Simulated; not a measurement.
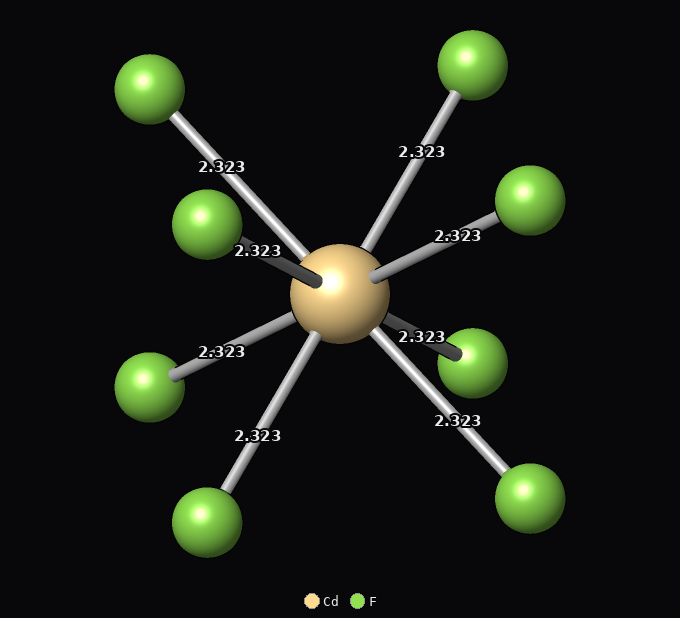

The surroundings of site Cd1 (at 0.000, 0.000, 0.000) in CdF₂ (Fm-3m), with bond lengths in Å.

Source of the atomic positions: a calculation's input that goes back to an entry of the Crystallography Open Database (an earlier step may have relaxed or displaced it).

```yaml
crystal:
  lattice:
    - [5.36516, 0.00000, 0.00000]
    - [0.00000, 5.36516, 0.00000]
    - [0.00000, 0.00000, 5.36516]
  atoms:
    - { symbol: Cd, position: [0.00000, 0.00000, 0.00000] }
    - { symbol: F, position: [0.25000, 0.75000, 0.75000] }
    - { symbol: F, position: [0.25000, 0.25000, 0.75000] }
    - { symbol: Cd, position: [0.00000, 0.50000, 0.50000] }
    - { symbol: F, position: [0.25000, 0.25000, 0.25000] }
    - { symbol: F, position: [0.25000, 0.75000, 0.25000] }
    - { symbol: Cd, position: [0.50000, 0.00000, 0.50000] }
    - { symbol: F, position: [0.75000, 0.75000, 0.25000] }
    - { symbol: F, position: [0.75000, 0.25000, 0.25000] }
    - { symbol: Cd, position: [0.50000, 0.50000, 0.00000] }
    - { symbol: F, position: [0.75000, 0.25000, 0.75000] }
    - { symbol: F, position: [0.75000, 0.75000, 0.75000] }
```

Bond valence s = exp((R0 − d)/b), R0 fitted to published crystal structures with b = 0.37 Å; R0 in Å: Cd2+–F 1.802.

Q: Calculate the bond-valence sum of Cd1 from the bonds drawn.

A: 8 × 0.245 = 1.96 v.u., against a formal valence of 2: a close match.

Q: And over the whole structure?

A:
```tsv
site	x, y, z	formal valence	bond-valence sum	difference
Cd1	0.000, 0.000, 0.000	+2	1.97	-0.03
F1	0.250, 0.750, 0.750	−1	0.99	-0.01
```

These sums include all anions within 5 Å. The global instability index (root mean square of the differences over all atoms) is 0.02 v.u.: little strain. The cell was not relaxed for this table, and a volume that is off by a few per cent shifts all sums together.

Cost: the HSE06 single point behind this (3 atoms in its input) took 33 s of wall time on 4 threads (processor not recorded). Launch command: `dft run input.yaml --threads 4 --pin off --max-ram 3686MiB --backend cpu --events-out ev --progress --plain --runs-dir out`. The program was a development build.
